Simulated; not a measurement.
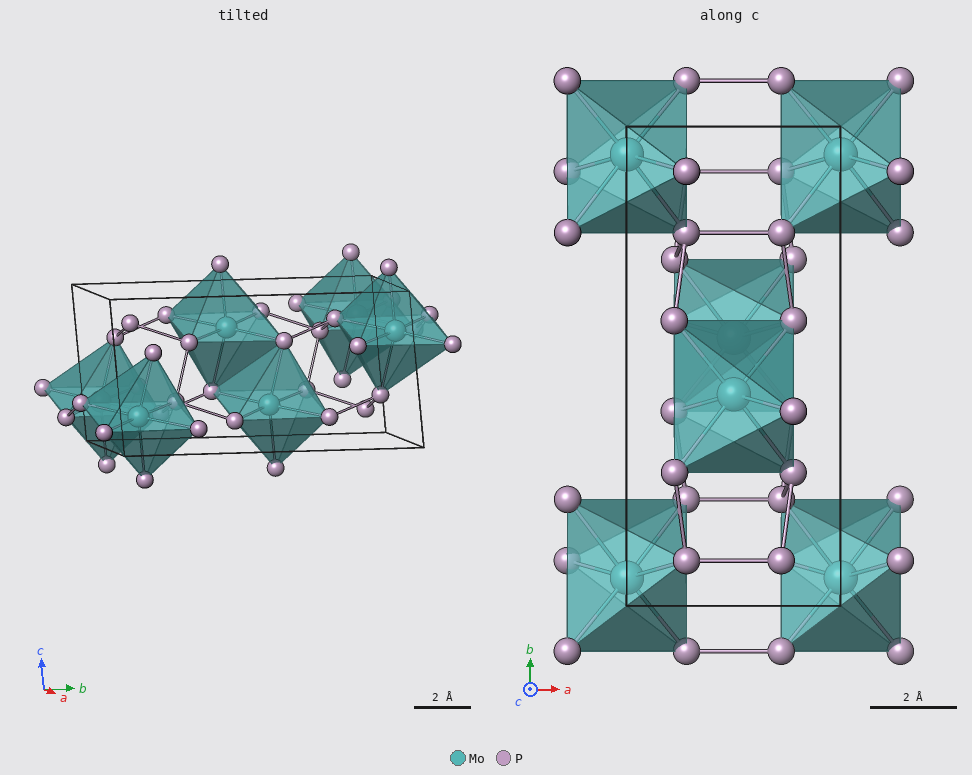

Structure drawing (polyhedral), viewed slightly off an axis and along the c axis. Lines trace the edges of the conventional unit cell. A few atoms beyond the faces are included.

MoP4, space group C2/c (No. 15), a = 5.342 Å, b = 11.213 Å, c = 5.860 Å, α = 90.00°, β = 110.69°, γ = 90.00°. The initial geometry was a structure as deposited in the Crystallography Open Database. Earlier steps of the study may have refined or changed the cell and positions. It was run through an electronic-structure code as a DFT input.

This one geometry was computed with an electronic-structure code (DFT, plane waves, PAW) at three levels of theory: LDA, PBE and r2SCAN.

Question: Which level gives the highest pressure at this volume, and what does that say about its equilibrium volume?

Answer: Highest: PBE (0.0 GPa), which points to the largest equilibrium volume. Lowest, with the smallest volume: LDA (-6.4 GPa). Levels within 0.5 GPa of each other can't be told apart.

Question: How does the band gap change with the level of theory?

Answer: All levels give a metal.

Question: Collect the results in a table.

Answer:
| level | cutoff (eV) | k-mesh of the run's cell | gap (eV) | pressure (GPa) |
| --- | --- | --- | --- | --- |
| LDA | 420 | 8×8×8 | metal | -6.4 |
| PBE | 420 | 8×8×8 | metal | 0.0 |
| r2SCAN | 500 | 8×8×8 | metal | -1.5 |

Gaps are taken on the k-mesh, the band path or extra points of each run.

Wall times with 10 atoms in the input: LDA single point, 3.7 min; PBE single point, 3.8 min; r2SCAN single point, 6.2 min. They ran on 2 threads of Arm Neoverse V2. Launch command: `dft run input.yaml --threads 2 --pin off --max-ram 5120MiB --backend cpu --events-out ev --progress --plain --runs-dir out`. This isn't a like-for-like benchmark. The hosts were shared, so the times are rough. The program was a development build.
